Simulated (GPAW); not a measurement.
# GaCo (Pm-3m) in GPAW: equation of state

How stiff is GaCo in PBE, and what volume does it want? The cell is scaled to several volumes.

All numbers are computed with GPAW 26.7.0; they aren't measurements. Logs are shortened: lines on timing, memory, paths and dates and some standing lists are left out, and cuts for length are marked. The log counts tension as positive stress, the text compression.

## Step 1: Starting point

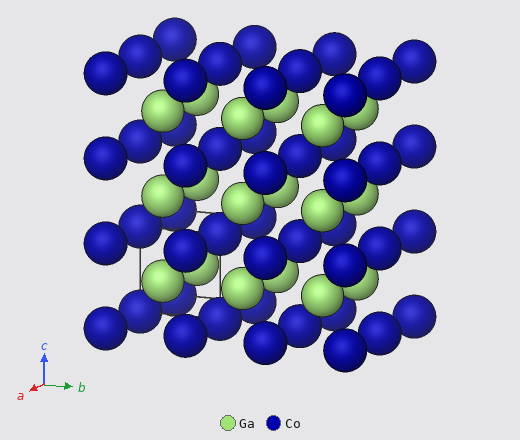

The structure, seen slightly off an axis (gallium green, cobalt blue).

## Step 2: Equation of state, PBE, collinear spin, ferromagnetic start

Contents of run.py:

```python
from ase import Atoms
from ase.eos import EquationOfState
from ase.io import Trajectory
from ase.units import GPa
from gpaw import GPAW, PW

atoms = Atoms(['Ga', 'Co'],
              cell=[[2.878, 0.0, 0.0],
                    [0.0, 2.878, 0.0],
                    [0.0, 0.0, 2.878]],
              scaled_positions=[[0.5, 0.5, 0.5],
                                [0.0, 0.0, 0.0]],
              pbc=True)
atoms.set_initial_magnetic_moments([0.0, 2.0])

traj = Trajectory('eos.traj', 'w')
volumes, energies = [], []
for x in [0.94, 0.96, 0.98, 1.0, 1.02, 1.04, 1.06]:
    a = atoms.copy()
    a.set_cell(atoms.cell * x**(1 / 3), scale_atoms=True)
    calc = GPAW(mode=PW(600),
                xc='PBE',
                kpts={'size': (9, 9, 9), 'gamma': True},
                occupations={'name': 'fermi-dirac', 'width': 0.05},
                nbands=15,
                convergence={'density': 1e-05, 'energy': 1e-05},
                maxiter=150,
                txt=f'eos-{x:.2f}.txt')
    a.calc = calc
    energies.append(a.get_potential_energy(force_consistent=True))
    volumes.append(a.get_volume())
    p = -a.get_stress()[:3].mean() / GPa
    calc.write(f'eos-{x:.2f}.gpw')
    traj.write(a)
    print(f'{x:.2f} {volumes[-1]:10.4f} A^3 {energies[-1]:14.6f} eV {p:9.3f} GPa', flush=True)

v0, e0, B = EquationOfState(volumes, energies, eos='birchmurnaghan').fit()
print(f'V0 = {v0:.4f} A^3, E0 = {e0:.6f} eV, B0 = {B / GPa:.2f} GPa')
```

Potentials or basis: GPAW PAW data sets (gpaw-data 1.2.1), pw.

Run with:

```console
OMP_NUM_THREADS=1 python run.py
```

The log of the run:

```text
__  _  _
 | _ |_)|_||  |
 |__||  | ||/\| - 26.7.0

Input parameters:
  mode=PW(ecut=600.0),
  convergence={'density': 1e-05, 'energy': 1e-05},
  kpts=MonkhorstPack(size=(9, 9, 9), gamma=True),
  maxiter=150,
  nbands=15,
  occupations=Occupations(name='fermi-dirac', width=0.05),
  xc=XC(name='PBE')

Diagonalizing LCAO Hamiltonian
Converting LCAO to pw mode
   .------.
  /|      |
 * |      |
 | .-Ga---.
 |/      /
 Co-----*

Atoms  # Å, Bohr magnetons
|   | symbol |        x |        y |        z |    initial magnetic moments |
|---|--------|----------|----------|----------|-----------------------------|
| 0 |     Ga | 1.409624 | 1.409624 | 1.409624 | ( 0.0000,  0.0000,  0.0000) |
| 1 |     Co | 0.000000 | 0.000000 | 0.000000 | ( 0.0000,  0.0000,  2.0000) |

Unit cell  # Å
| periodic |        x |        y |        z |  lengths |    angles |
|----------|----------|----------|----------|----------|-----------|
|      yes | 2.819249 | 0.000000 | 0.000000 | 2.819249 | 90.000000 |
|      yes | 0.000000 | 2.819249 | 0.000000 | 2.819249 | 90.000000 |
|      yes | 0.000000 | 0.000000 | 2.819249 | 2.819249 | 90.000000 |

Number of symmetries: 48
Symmetry operations  # r_c * U_cc + t_c -> r_c
|    | kind |            matrix            |
|----|------|------------------------------|
|  0 |  E   |  1, 0, 0,  0, 1, 0,  0, 0, 1 |
|  1 |  σ   |  1, 0, 0,  0, 1, 0,  0, 0,-1 |
|  2 |  σ   |  1, 0, 0,  0, 0, 1,  0, 1, 0 |
|  3 |  C4  |  1, 0, 0,  0, 0, 1,  0,-1, 0 |
|  4 |  C4  |  1, 0, 0,  0, 0,-1,  0, 1, 0 |
|  5 |  σ   |  1, 0, 0,  0, 0,-1,  0,-1, 0 |
|  6 |  σ   |  1, 0, 0,  0,-1, 0,  0, 0, 1 |
|  7 |  C2  |  1, 0, 0,  0,-1, 0,  0, 0,-1 |
|  8 |  σ   |  0, 1, 0,  1, 0, 0,  0, 0, 1 |
|  9 |  C2  |  0, 1, 0,  1, 0, 0,  0, 0,-1 |
| 10 |  C3  |  0, 1, 0,  0, 0, 1,  1, 0, 0 |
| 11 |  S6  |  0, 1, 0,  0, 0, 1, -1, 0, 0 |
| 12 |  S6  |  0, 1, 0,  0, 0,-1,  1, 0, 0 |
| 13 |  C3  |  0, 1, 0,  0, 0,-1, -1, 0, 0 |
| 14 |  C4  |  0, 1, 0, -1, 0, 0,  0, 0, 1 |
| 15 |  S4  |  0, 1, 0, -1, 0, 0,  0, 0,-1 |
| 16 |  C3  |  0, 0, 1,  1, 0, 0,  0, 1, 0 |
| 17 |  S6  |  0, 0, 1,  1, 0, 0,  0,-1, 0 |
| 18 |  σ   |  0, 0, 1,  0, 1, 0,  1, 0, 0 |
| 19 |  C4  |  0, 0, 1,  0, 1, 0, -1, 0, 0 |
| 20 |  C2  |  0, 0, 1,  0,-1, 0,  1, 0, 0 |
| 21 |  S4  |  0, 0, 1,  0,-1, 0, -1, 0, 0 |
| 22 |  S6  |  0, 0, 1, -1, 0, 0,  0, 1, 0 |
| 23 |  C3  |  0, 0, 1, -1, 0, 0,  0,-1, 0 |
| 24 |  S6  |  0, 0,-1,  1, 0, 0,  0, 1, 0 |
| 25 |  C3  |  0, 0,-1,  1, 0, 0,  0,-1, 0 |
| 26 |  C4  |  0, 0,-1,  0, 1, 0,  1, 0, 0 |
| 27 |  σ   |  0, 0,-1,  0, 1, 0, -1, 0, 0 |
| 28 |  S4  |  0, 0,-1,  0,-1, 0,  1, 0, 0 |
| 29 |  C2  |  0, 0,-1,  0,-1, 0, -1, 0, 0 |
| 30 |  C3  |  0, 0,-1, -1, 0, 0,  0, 1, 0 |
| 31 |  S6  |  0, 0,-1, -1, 0, 0,  0,-1, 0 |
| 32 |  C4  |  0,-1, 0,  1, 0, 0,  0, 0, 1 |
| 33 |  S4  |  0,-1, 0,  1, 0, 0,  0, 0,-1 |
| 34 |  S6  |  0,-1, 0,  0, 0, 1,  1, 0, 0 |
| 35 |  C3  |  0,-1, 0,  0, 0, 1, -1, 0, 0 |
| 36 |  C3  |  0,-1, 0,  0, 0,-1,  1, 0, 0 |
| 37 |  S6  |  0,-1, 0,  0, 0,-1, -1, 0, 0 |
| 38 |  σ   |  0,-1, 0, -1, 0, 0,  0, 0, 1 |
| 39 |  C2  |  0,-1, 0, -1, 0, 0,  0, 0,-1 |
| 40 |  σ   | -1, 0, 0,  0, 1, 0,  0, 0, 1 |
| 41 |  C2  | -1, 0, 0,  0, 1, 0,  0, 0,-1 |
| 42 |  C2  | -1, 0, 0,  0, 0, 1,  0, 1, 0 |
[... 87 lines left out ...]
    |------|--------|-------------|----------|
    |   4s |  2.000 |      -5.469 |    1.005 |
    |   4p |  0.000 |      -1.277 |    1.058 |
    |   3d |  7.000 |      -8.205 |    1.005 |
    |    s |        |      21.742 |    1.005 |
    |    p |        |      25.934 |    1.058 |
    |    d |        |      19.007 |    1.005 |

    Using partial waves for Co as LCAO basis

Reference energy: -90787.381435  # eV

eigensolver:
  PPCG
  Converge bands: occupied
  niter=2

density mixing:
  MSR1-Mixer
  Pratt-step length: 0.05
  Maximum mixing coefficient: 0.75
  Old densities: 10
  SVD Regularization: 0.005
  Good broyden scale: 1.0
  Trust region scale: 1.0
  Backstep threshold: 4.0
  History deletion threshold: 6.0
  Fourier metric: weight=20.0, sigma=0.015

occupation numbers:
  Fermi-Dirac:
    width: 0.0500  # eV

poisson solver:
  ecut: 4800.0  # eV

xc functional:
[... 7 lines left out ...]

SCF iterations
|iter     | |      energy | eigst |  dens |  magmom |
|---------|-|-------------|-------|-------|---------|
|iter:   1| |  -11.655493 | +0.33 |       |  +2.0050|
|iter:   2| |  -11.474499 | -2.00 | -0.69 |  +1.9366|
|iter:   3| |  -11.422955 | -2.18 | -0.75 |  +1.4341|
|iter:   4| |  -11.538830 | -2.60 | -1.00 |  +0.7709|
|iter:   5| |  -11.581815 | -2.89 | -1.41 |  +0.3543|
|iter:   6| |  -11.593244 | -3.13 | -1.66 |  +0.1239|
|iter:   7| |  -11.598397 | -3.93 | -2.05 |  +0.1305|
|iter:   8| |  -11.602358 | -3.69 | -2.26 |  +0.0828|
|iter:   9| |  -11.603175 | -4.65 | -2.78 |  +0.0586|
|iter:  10| |  -11.603894 | -4.28 | -2.95 |  +0.0133|
|iter:  11| |  -11.603926 | -5.34 | -3.36 |  -0.0022|
|iter:  12| |  -11.603927c| -6.97 | -3.73 |  -0.0011|
|iter:  13| |  -11.603927c| -7.20 | -4.19 |  +0.0002|
|iter:  14| |  -11.603927c| -8.77c| -5.15c|  +0.0001|

Converged in 14 steps
Energy contributions relative to reference atoms: (reference = -90787.381435)

Energy contributions:
  Kinetic:          44.214458
  Coulomb:         -35.576604
  Zero:             -0.019557
  External:          0.000000
  Xc:              -20.217665
  Entropy:          -0.009118
  Spinorbit:         0.000000
  ----------------------------
  Free energy:     -11.608486
  Extrapolated:    -11.603927

dipole moment: (-7.535568, -7.535568, -7.535568)  # |e|*Ang

Total magnetic moment: (0.000000, 0.000000, 0.000064)

Local magnetic moments
|        x |        y |        z |
|----------|----------|----------|
| 0.000000 | 0.000000 | 0.000002 |  # Ga   0
| 0.000000 | 0.000000 | 0.000053 |  # Co   1

Fermi level: 11.403
Eigenvalues  # (at kpt = [0.000, 0.000, 0.000])
| band index |      eig [eV] | occ [0-1] |      eig [eV] | occ [0-1] |
|------------|---------------|-----------|---------------|-----------|
|          0 |        -1.251 |     1.000 |        -1.251 |     1.000 |
|          1 |         8.554 |     1.000 |         8.554 |     1.000 |
|          2 |         8.554 |     1.000 |         8.554 |     1.000 |
|          3 |        10.620 |     1.000 |        10.620 |     1.000 |
|          4 |        10.620 |     1.000 |        10.620 |     1.000 |
|          5 |        10.620 |     1.000 |        10.620 |     1.000 |
|          6 |        16.858 |     0.000 |        16.858 |     0.000 |
|          7 |        16.858 |     0.000 |        16.858 |     0.000 |
|          8 |        16.858 |     0.000 |        16.858 |     0.000 |
|          9 |        22.600 |     0.000 |        22.600 |     0.000 |
|         10 |        22.600 |     0.000 |        22.600 |     0.000 |
|         11 |        25.071 |     0.000 |        25.071 |     0.000 |
|         12 |        33.978 |     0.000 |        33.978 |     0.000 |
|         13 |        33.978 |     0.000 |        33.978 |     0.000 |
|         14 |        33.978 |     0.000 |        33.978 |     0.000 |

No gap
No difference between direct/indirect transitions

Stress tensor  # eV/Ang^3
|         x |         y |         z |
|-----------|-----------|-----------|
| -0.098672 |  0.000000 |  0.000000 |
|  0.000000 | -0.098672 |  0.000000 |
|  0.000000 |  0.000000 | -0.098672 |

# Writing to eos-0.94.gpw (mode='')
```

eos-0.96.txt:

```text
SCF iterations
|iter     | |      energy | eigst |  dens |  magmom |
|---------|-|-------------|-------|-------|---------|
|iter:   1| |  -11.722642 | +0.32 |       |  +2.0050|
|iter:   2| |  -11.530741 | -1.99 | -0.68 |  +1.9371|
|iter:   3| |  -11.461353 | -2.15 | -0.75 |  +1.4701|
|iter:   4| |  -11.576574 | -2.65 | -1.00 |  +0.8237|
[... 54 lines left out ...]
|         13 |        33.476 |     0.000 |        33.476 |     0.000 |
|         14 |        33.476 |     0.000 |        33.476 |     0.000 |

No gap
No difference between direct/indirect transitions

Stress tensor  # eV/Ang^3
|         x |         y |         z |
|-----------|-----------|-----------|
| -0.066566 | -0.000000 |  0.000000 |
| -0.000000 | -0.066566 |  0.000000 |
|  0.000000 |  0.000000 | -0.066566 |

# Writing to eos-0.96.gpw (mode='')
```

Wall time 3.9 min (1 thread of Arm Neoverse V1, shared host); peak memory 0.21 GiB.

Results:

```
Equilibrium volume                      : 12.09 Å³/atom
Bulk modulus                            : 181 GPa
Pressure derivative of the bulk modulus : 4.9
```

Energy against volume, from the lowest point:
```
volume (Å³/atom)  energy (meV/atom)
          11.204              42.17
          11.442              21.48
          11.681               8.09
          11.919               1.10
          12.157               0.00
          12.396               3.94
          12.634              12.50
```

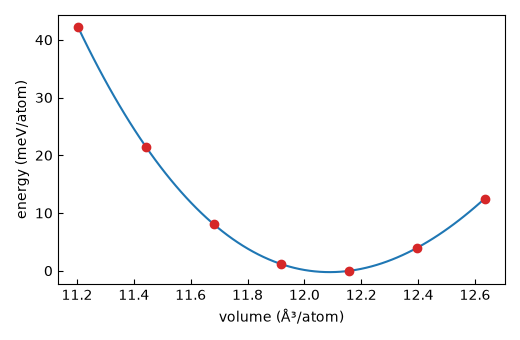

The points and the Birch-Murnaghan fit.
